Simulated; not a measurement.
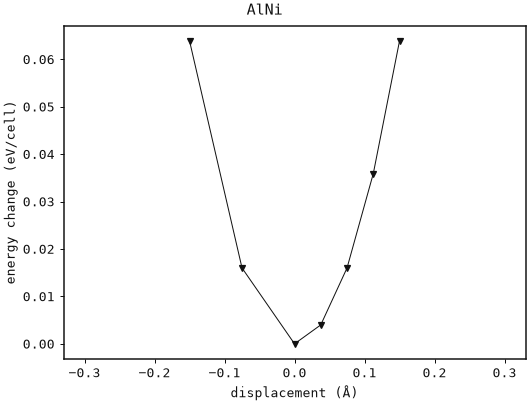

Plotted: energy change against displacement for AlNi, space group P4/mmm (No. 123).

Structure:
```yaml
crystal:
  lattice:
    - [2.04281, -2.04281, 0.00000]
    - [2.04281, 2.04281, 0.00000]
    - [0.00000, 0.00000, 2.90114]
  atoms:
    - { symbol: Al, position: [0.00000, 0.00000, 0.00000] }
    - { symbol: Ni, position: [0.50000, 0.50000, 0.50000] }
```

Calculation: all atoms of one element of a crystal moved along a line, all else fixed, by plane-wave density functional theory with PAW datasets, free energies less that of the undisturbed cell; scalar-relativistic. Level: PBE, no spin polarisation.

wave cutoff 420 eV; k mesh 20×20×20; occupations Gaussian; smearing width 0.15 eV; k shift (0, 0, 0) (mesh steps); start relaxed; moved element Al; direction (0, 0, 1) (Cartesian unit vector).

The points at displacement −0.225, −0.075, 0.15 and 0.3 follow from computed ones by symmetry.

The points at displacement −0.3000 Å, −0.2250 Å, 0.1875 Å, 0.2250 Å, 0.2625 Å and 0.3000 Å are left out of the plot. What values does the calculation give there?

```json
{"displacement (Å)": "-0.3000", "energy change (eV/cell)": "0.2557"}
{"displacement (Å)": "-0.2250", "energy change (eV/cell)": "0.1438"}
{"displacement (Å)": "0.1875", "energy change (eV/cell)": "0.0998"}
{"displacement (Å)": "0.2250", "energy change (eV/cell)": "0.1438"}
{"displacement (Å)": "0.2625", "energy change (eV/cell)": "0.1958"}
{"displacement (Å)": "0.3000", "energy change (eV/cell)": "0.2557"}
```

Limits of the calculation: no spin polarisation, a magnetic state may lie lower.

Cost: 9 of the runs behind this (PBE single point; inputs of 2 atoms) took 12 to 24 s of wall time each (median 17 s), on one thread of AMD EPYC 7R43 (Zen 3). Launch command: `dft run input.yaml --threads 1 --pin off --max-ram 2560MiB --backend cpu --events-out ev --progress --plain --runs-dir out`. The hosts were shared, and the program was a development build.
